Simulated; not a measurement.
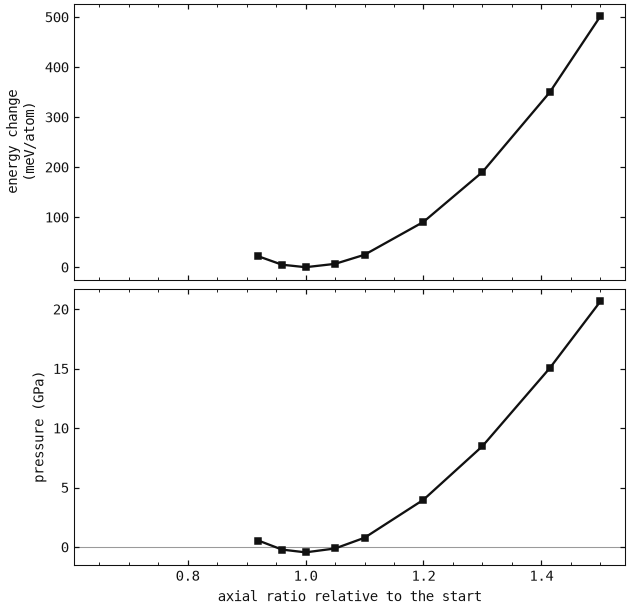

The picture above shows the energy change and pressure against relative axial ratio for CdS, space group Fm-3m (No. 225).

The given structure:
```yaml
crystal:
  lattice:
    - [0.00000, 2.75324, 2.75324]
    - [2.75324, 0.00000, 2.75324]
    - [2.75324, 2.75324, 0.00000]
  atoms:
    - { symbol: Cd, position: [0.00000, 0.00000, 0.00000] }
    - { symbol: S, position: [0.50000, 0.50000, 0.50000] }
```

Calculation: deformation of a crystal at fixed volume, lengths along the axis scaled against those across it, fractional coordinates fixed, by plane-wave density functional theory with PAW datasets, free energies less that of the undisturbed cell, pressure positive in compression; scalar-relativistic. Level: PBE, no spin polarisation.

- wave cutoff: 420 eV
- k mesh: 12×12×12
- occupations: Gaussian
- smearing width: 0.03 eV
- k shift: (0, 0, 0) (mesh steps)
- start: as given
- path: tetragonal
- axis direction: (0, 0, 1) (Cartesian unit vector)

The points at relative axial ratio 0.650, 0.707, 0.780 and 0.850 are left out of the plot. What values does the calculation give there?

```tsv
axial ratio relative to the start	energy change (meV/atom)	pressure (GPa)
0.650	1123	34.4
0.707	599	20.2
0.780	252	9.3
0.850	93	3.5
```

Keep in mind: gap closes along the scan on a mesh chosen for the insulator; narrow smearing for a metal; reference crystal is not relaxed.

Time and hardware: 13 of the runs behind this (PBE single point; inputs of 2 atoms) needed 1.1 to 2.2 s of wall time each (median 2.1 s), on one thread (processor not recorded). The program was a development build.
